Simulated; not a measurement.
```xyz
2
Lattice="4.1788 0.0000 0.0000 0.0000 4.1788 0.0000 0.0000 0.0000 4.1788" Properties=species:S:1:pos:R:3 pbc="T T T"
Ba    0.0000    0.0000    0.0000
Hg    2.0894    2.0894    2.0894
```

Space group Pm-3m. Spin-orbit coupling, left out here, splits and shifts the levels of such heavy elements, by tenths of an eV up to several eV. The cell comes from a database of computed structures, not from a measurement.

Method: DFT PBE, scalar-relativistic, plane waves, PAW.

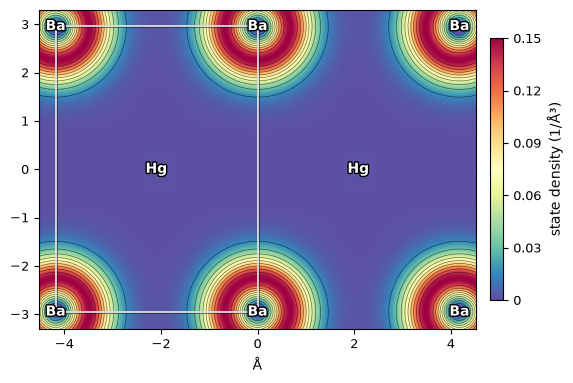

BaHg. Density of the Kohn–Sham states from −14.0 to −13.3 eV about the Fermi level (a separate group of bands (semicore or deep states)), scaled to one electron a cell: a map on the (11̄0) plane of the conventional cell.

The plotted fields are those of the smooth pseudo-waves, so they aren't physical inside the PAW spheres.

### What is the character of these states?

Projected on a minimal set of atomic orbitals (Löwdin), they are Ba 5p (over 95 %).
- In space (atomic cells sized by Bader volumes) the density divides as Ba about 95 % and Hg little.
- The group holds 6 electrons when full, in the cell of the calculation (2 atoms).

Of two timed runs behind this (inputs of 2 atoms), the shorter took 6.2 s of wall time and the longer 18 s, on one thread of Arm Neoverse N1. Launch command: `dft run input.yaml --threads 1 --pin off --max-ram 2560MiB --backend cpu --events-out ev --progress --plain --runs-dir out`. The hosts were shared with other jobs. The program was a development build.
